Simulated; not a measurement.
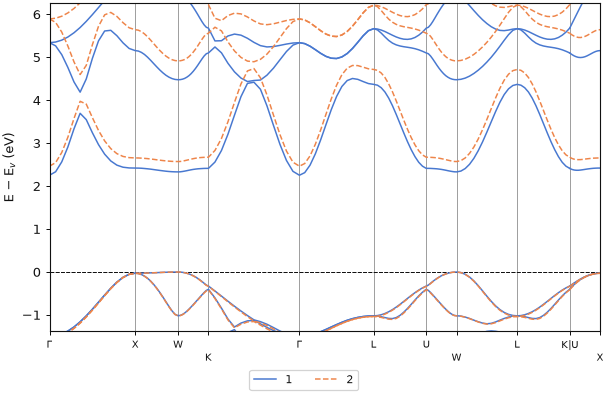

Band structures of zincblende YN, space group F-43m (No. 216), 2 atoms in the primitive cell (cubic a = 5.296 Å), by two methods on the same cell. Each is counted from its own valence-band top.

Which curve is which? The methods: BLYP, r2SCAN.

1 is BLYP; 2 is r2SCAN. BLYP gives a gap of 2.25 eV along the path and r2SCAN gives a gap of 2.46 eV along the path.

Settings. BLYP: built-in PAW, no spin polarisation, no spin-orbit coupling, 9×9×9 k mesh, 420 eV cutoff, Fermi-Dirac smearing of 0.05 eV. r2SCAN: built-in PAW, no spin polarisation, no spin-orbit coupling, 9×9×9 k mesh, 500 eV cutoff, Fermi-Dirac smearing of 0.05 eV.

Bands are joined in order of energy. The PAW data sets were made with another functional. LDA, GGA and most meta-GGA functionals understate gaps. The usual form of YN is rocksalt.

Wall-clock times with 2 atoms in the input: BLYP band structure, 2.5 s on 2 threads of Arm Neoverse V2; r2SCAN band structure, 5.2 s on 2 threads of Arm Neoverse V1. Each time covers all that its run computed. The hosts were shared with other jobs. The program was a development build.
